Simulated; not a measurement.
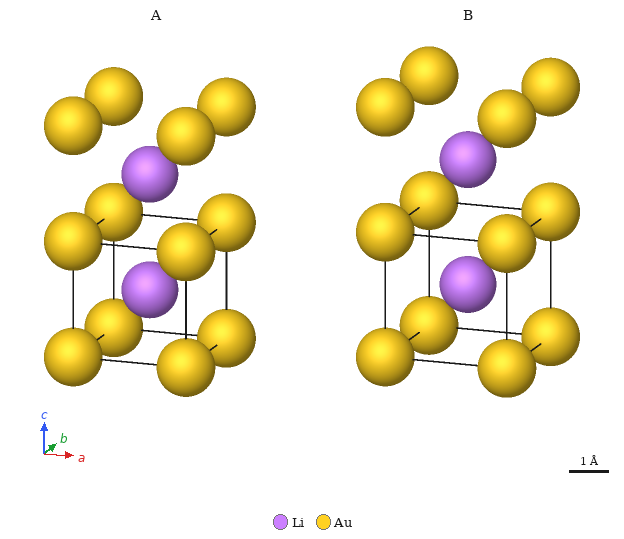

Two geometries of solid LiAu (a generated structure, set up in Pm-3m), drawn at one scale. One is the start of a relaxation, the other its converged end. The picture is a spheres-only view of the cell of the calculation, repeated 1 × 1 × 2 with one cell outlined, seen slightly off an axis.

All numbers below come from DFT r2SCAN, scalar-relativistic, plane waves, PAW. Settings: plane-wave cutoff 500 eV; k-point mesh 12 × 12 × 12; occupations gaussian; smearing width 0.1 eV; no spin polarisation; cell and atoms relaxed; force threshold 0.01 eV/Å; at most 60 steps.

Question: Which geometry has the lower energy?

Answer: Structure A is the relaxed one. Case: Rb → Li on all its sites, cell and atoms relaxed. Over 4 accepted moves (5 points after the start) the energy falls by 0.240 eV per cell of the calculation. All forces vanish by symmetry, so only the cell relaxes. Pressure: −7.90 GPa at the start and −0.03 GPa at the end. At 1 point the geometry stayed and the basis and grid were re-selected for the new cell (energy shift of 1.1 meV per cell of the calculation at most each time). No atom moves by more than 0.005 Å relative to the cell. The drawn cell changes as follows: a = b = c 3.337 → 3.090 Å (−7.4 %); the volume changes by −20.6 %. Some distances before and after: Au–Li 2.890 → 2.676 Å. The space group stays Pm-3m (No. 221). Cost: 71 s on 1 thread of Arm Neoverse N1 (shared host), peak memory 0.42 GiB.
